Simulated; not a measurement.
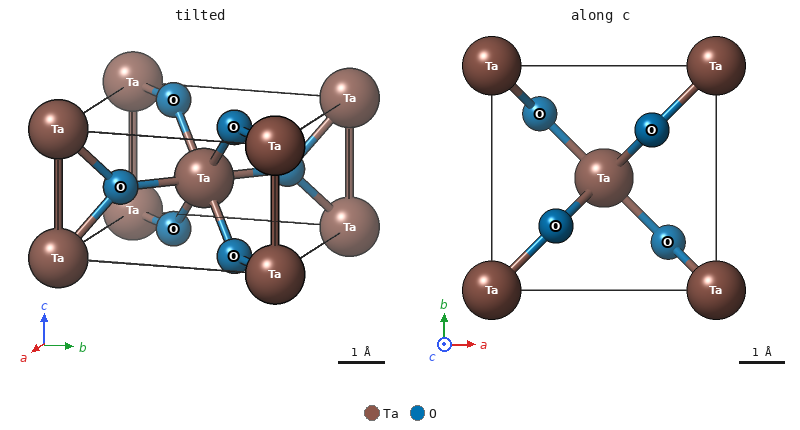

An orthographic ball-and-stick view of the structure, slightly off an axis and along the c axis. The conventional unit cell is outlined; an atom on or near a face, edge or corner is repeated at each equivalent position.

TaO2, rutile, space group P4_2/mnm (No. 136), a = 4.996 Å, b = 4.996 Å, c = 2.878 Å, α = 90.00°, β = 90.00°, γ = 90.00°. Provenance: a structure listed in the Materials Project. Earlier steps of the study may have refined or changed the cell and positions. A calculation with the program used it as input.

This one geometry was computed with an electronic-structure code (DFT, plane waves, PAW) at four levels of theory: PBE, PBE with spin-orbit coupling, PBEsol and r2SCAN.

> Which level gives the highest pressure at this volume, and what does that say about its equilibrium volume?

Highest: PBE (0.0 GPa) and PBE with spin-orbit coupling (-0.1 GPa), which points to the largest equilibrium volume. Lowest, with the smallest volume: PBEsol (-7.2 GPa). Levels within 0.5 GPa of each other can't be told apart.

> How does the band gap change with the level of theory?

All levels give a metal.

> Collect the results in a table.

| level | cutoff (eV) | k-mesh of the run's cell | gap (eV) | pressure (GPa) |
| --- | --- | --- | --- | --- |
| PBE | 420 | 8×8×12 | metal | 0.0 |
| PBE with spin-orbit coupling | 420 | 8×8×12 | metal | -0.1 |
| PBEsol | 420 | 8×8×12 | metal | -7.2 |
| r2SCAN | 500 | 8×8×12 | metal | -5.7 |

Gaps are taken on the k-mesh or band path of each run.

Wall times with 6 atoms in the input: PBEsol single point, 2.5 min; PBE single point, 2.8 min; r2SCAN single point, 3 min; PBE single point with spin-orbit coupling, 3.5 min. They ran on one thread of Intel Xeon at 2.7 GHz. Launch command: `dft run input.yaml --threads 1 --pin off --max-ram 2560MiB --backend cpu --events-out ev --progress --plain --runs-dir out`. This isn't a like-for-like benchmark. The hosts were shared with other jobs. The program was a development build.
